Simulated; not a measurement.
Structure data:

```xyz
8
Lattice="5.5641 0.0377 -0.0552 0.0377 5.4852 -0.0675 -0.0552 -0.0675 5.3184" Properties=species:S:1:pos:R:3 pbc="T T T"
Zn    1.3629    1.4134    1.2545
S     5.5328    5.4333    5.1798
S     2.7910    5.4571    2.4961
Zn    4.1209    1.3611    3.9574
Zn    1.4036    4.0381    3.9611
S     2.7852    2.7006    5.2269
Zn    4.2060    4.0982    1.2185
S     5.5518    2.7260    2.5054
```

### Say what kind of structure these coordinates give.

This is ZnS. The cell has no symmetry but its translations (space group P1). It is a distorted form of a face-centred cubic structure, space group F-43m (No. 216) within 0.45 Å: zinc blende (sphalerite type). The cell comprises 4 formula units: 4 Zn, 4 S. Zn is surrounded by four S in a distorted tetrahedral arrangement at 2.28 to 2.47 Å. The neighbours of S are four Zn in a distorted tetrahedral arrangement at 2.28 to 2.47 Å. The bonds build a three-dimensional framework.

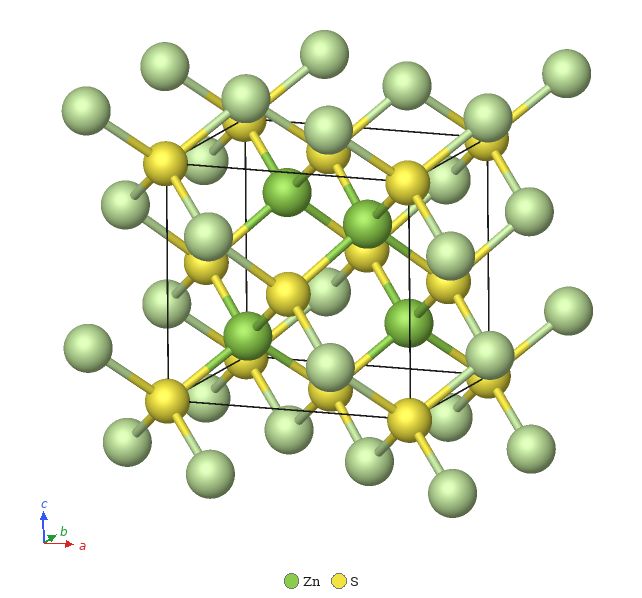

A ball-and-stick rendering, viewed slightly off an axis. The lines enclose the unit cell; boundary atoms appear with their images. The bonded neighbours beyond the faces are included, in fainter colours. Colours: zinc green, sulfur yellow.

The starting point was a structure as deposited in the Crystallography Open Database. The cell was then strained or its atoms displaced on purpose. It was run through an electronic-structure code as a DFT input.

At this level of theory the run's own cell isn't at rest (force components up to 0.7 eV/Å), so its distances can differ from those at equilibrium, the more so the softer the solid.

The PBE single point behind this (8 atoms in its input) took 59 s (wall time) on 2 threads of Arm Neoverse V2, with a peak memory of 0.76 GiB. Launch command: `dft run input.yaml --threads 2 --pin off --max-ram 5120MiB --backend cpu --events-out ev --progress --plain --runs-dir out`. The host was shared with other jobs. The program was a development build.
